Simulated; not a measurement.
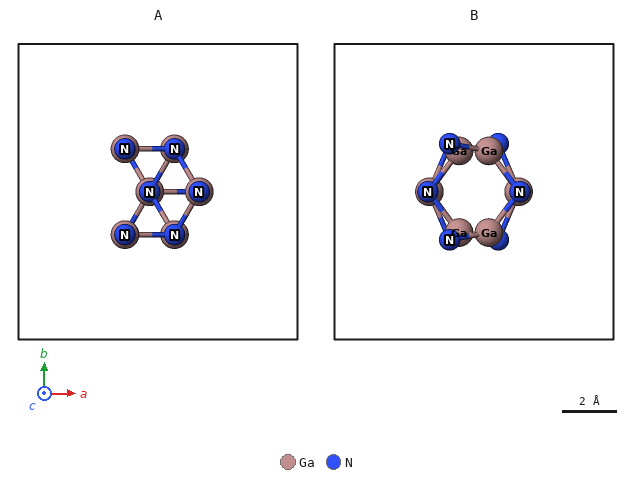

Two geometries of a wire of composition GaN, drawn at one scale. One is the start of a relaxation, the other its converged end. A ball-and-stick model of the cell of the calculation, with the vacuum cut short, seen along the c axis.

The calculation used an electronic-structure code, DFT PBE, scalar-relativistic, plane waves, PAW. Settings: plane-wave cutoff 420 eV; k-point mesh 1 × 1 × 4; occupations gaussian; smearing width 0.05 eV; collinear spin; cell relaxed at fixed a, b, alpha, beta, gamma; force threshold 0.02 eV/Å; at most 45 steps.

### Which geometry has the lower energy?

Structure B is the relaxed one. Case: wire along [1 1 1], 12 atoms a period. Over 23 accepted moves (26 points after the start) the energy falls by 7.357 eV per cell of the calculation. Largest force component: 1.6 eV/Å at the start, 0.011 eV/Å at the end. The line search rejected the trial step at point 20 of the run, counted from 0. At 2 points the geometry stayed and the basis and grid were re-selected for the new cell (energy shift of 27.8 meV per cell of the calculation at most each time). The largest moves relative to the centre of the atoms, 1.97 Å, are those of Ga atoms. Largest moves by element: Ga 1.97 Å, N 1.50 Å. Along the periodic axis the drawn cell goes c 7.878 → 6.003 Å (−23.8 %). Some distances before and after: Ga–N 3.771 → 1.935 Å, Ga–N 1.970 → 3.562 Å, Ga–Ga 3.216 → 2.566 Å, Ga–N 1.970 → 1.864 Å. New near contacts form, among them: Ga–N (3.77 → 1.93 Å), Ga–N (3.77 → 1.94 Å). Near contacts open, among them: Ga–N (1.97 → 3.56 Å). Among the angles between lasting bonds that change: Ga–N–Ga 109.5° → 82.2°, Ga–N–Ga 109.5° → 83.0°, N–Ga–N 109.5° → 134.8°. The program noted that the starting moments weren't kept. The run may lie on a higher electronic state than the lowest, so the end point isn't shown to be the ground-state structure. Cost: 5.2 min on 4 threads of Intel(R) Xeon(R) 6975P-C (Granite Rapids), on a shared host, peak memory 2.2 GiB.
